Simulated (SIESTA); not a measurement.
# MgSe: 7 runs along one coordinate

System: MgSe (Fm-3m, 2 atoms in the cell).
Method: Kohn-Sham DFT of a periodic cell, PBE, PseudoDojo 0.4 standard, converted to PSML, no spin polarisation (SIESTA 5.4.2).

The 7 runs differ only in the geometry, by an even scaling of the cell at fixed fractional positions. The structure derives from an entry of the Crystallography Open Database.

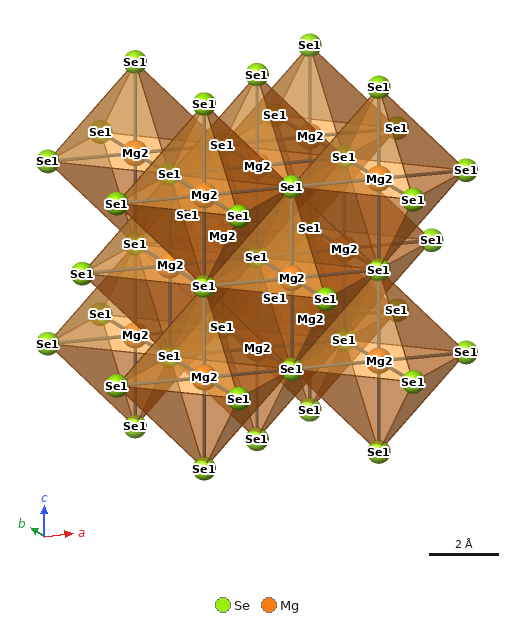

Figure 1. The structure of run 4 (polyhedral view of the cell 4 times as large as that of the calculation, set on its symmetry axes, seen slightly off an axis; polyhedra are completed across the faces of the cell; atoms are numbered from 1 in the order of the input). An atom can appear more than once, as a periodic image.

### Input of run 4
```
SystemName                      MgSe
SystemLabel                     MgSe
NumberOfSpecies                 2
NumberOfAtoms                   2
%block ChemicalSpeciesLabel
  1  34 Se
  2  12 Mg
%endblock ChemicalSpeciesLabel

LatticeConstant                 1.0 Ang
%block LatticeVectors
     0.0000000000     2.7255000000     2.7255000000
     2.7255000000     0.0000000000     2.7255000000
     2.7255000000     2.7255000000     0.0000000000
%endblock LatticeVectors
AtomicCoordinatesFormat         Fractional
%block AtomicCoordinatesAndAtomicSpecies
     0.5000000000     0.5000000000     0.5000000000  1  Se
     0.0000000000     0.0000000000     0.0000000000  2  Mg
%endblock AtomicCoordinatesAndAtomicSpecies

%block kgrid.MonkhorstPack
    8   0   0  0.0
    0   8   0  0.0
    0   0   8  0.0
%endblock kgrid.MonkhorstPack
XC.Functional                   GGA
XC.Authors                      PBE
PAO.BasisSize                   DZP
PAO.EnergyShift                 0.003 Ry
Mesh.Cutoff                     800 Ry
OccupationFunction              FD
ElectronicTemperature           0.05 eV
MaxSCFIterations                120
SCF.MustConverge                false
SCF.Mixer.Method                Pulay
SCF.Mixer.Weight                0.25
SCF.Mixer.History               8
SCF.DM.Tolerance                5.0e-05
SCF.H.Tolerance                 1.0e-03 eV
WriteForces                     true
Charge.Mulliken                 end
Charge.Hirshfeld                end
Charge.Voronoi                  end
SaveRho                         true
SaveElectrostaticPotential      true
%block PAO.Basis
  Se 4
  n=4 0 2
    5.139 0.000
  n=4 1 2
    6.735 0.000
  n=3 2 2
    2.657 0.000
  n=4 2 1
    6.735
  Mg 4
  n=2 0 2
    2.604 0.000
  n=3 0 2
    8.245 0.000
  n=2 1 2
    2.943 0.000
  n=3 1 1
    8.245
%endblock PAO.Basis
```

Command:
```bash
siesta < MgSe.fdf > MgSe.out 2>&1
```

Run 2 has the same physical settings and fractional positions; its lattice vectors (Å) are:
```
   0.000000    2.688664    2.688664
   2.688664    0.000000    2.688664
   2.688664    2.688664    0.000000
```

### Results, with one run withheld

```csv
run,volume per atom (Å³),"free energy per atom, from the lowest run given (meV)",pressure (GPa),gap on the mesh (eV)
1,19.031,64.33,9.30,2.01
2,19.436,?,?,?
3,19.841,26.42,5.75,1.95
4,20.246,14.10,4.05,1.92
5,20.651,5.60,2.66,1.89
6,21.056,1.71,1.34,1.86
7,21.461,0.00,0.06,1.83
```

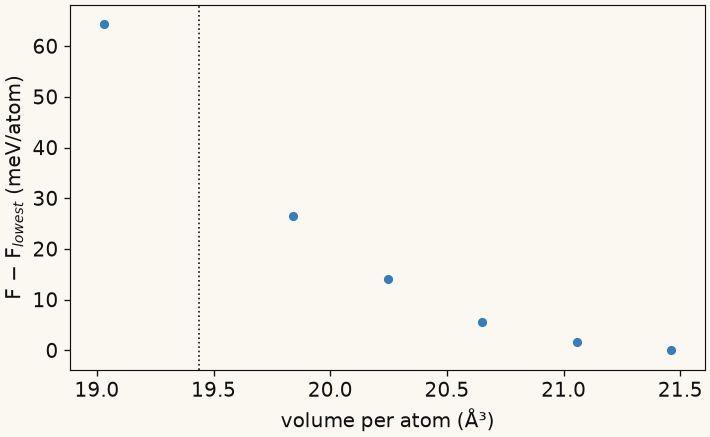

Figure 2. Free energy per atom of the runs given; the dotted line marks run 2.

Estimate the energy of run 2 from the others.

A cubic polynomial in V^(−2/3) (the Birch–Murnaghan form), fitted to the 6 runs given, misses them by at most 0.36 meV per atom. With x = V^(−2/3) − 0.13414 Å⁻², it reads F = 11.536 + 5104.1 x + 5.6823e+05 x² − 2.8366e+05 x³ (meV per atom). At run 2 it gives 42.92 meV per atom, and the run itself gives 43.06. The slope of the fit gives a pressure −dF/dV of 7.49 GPa there, and the run prints 7.50 GPa. The fit has its minimum at 21.418 Å³ per atom, where V d²F/dV² gives 64 GPa: the bulk modulus at this level, since symmetry fixes the shape and the positions. The gap on the mesh goes, without turning, from 2.01 eV in run 1 to 1.83 eV in run 7; run 2 has 1.98 eV. These are gaps of this functional on this mesh, which can miss the band edges; they aren't the measured gap.

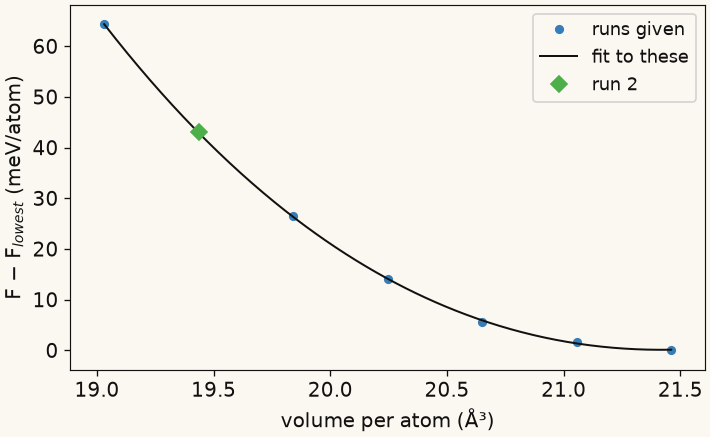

Figure 3. The fit and the withheld run.

### Some lines of the output (run 2)
```
[...]
outcell: Cell volume (Ang**3)        :     38.8723
stepf: Fermi-Dirac step function
siesta: Etot    =     -4916.496823
siesta: FreeEng =     -4916.496823
        iscf     Eharris(eV)        E_KS(eV)     FreeEng(eV)     dDmax    Ef(eV) dHmax(eV)
siesta: E_KS(eV) =            -4916.7621
siesta: E_KS - E_eggbox =     -4916.7621
siesta: Etot    =     -4916.762089
siesta: FreeEng =     -4916.762089
siesta:         Fermi =      -4.253049
siesta: Cell volume =         38.872260 Ang**3
    Orbital volume contribution        =           1.741365 eV
```

Notes: Points of doubt noted for this run: mulliken charges mean little with such far-reaching orbitals. With a small basis of atomic orbitals these values can differ much from converged plane-wave results.

Time and hardware: 7 timed runs behind this (PBE single point; inputs of 2 atoms) took 21 to 25 s of wall time each (median 22 s), on one thread of Arm Neoverse V2. The hosts were shared, so the times are rough.
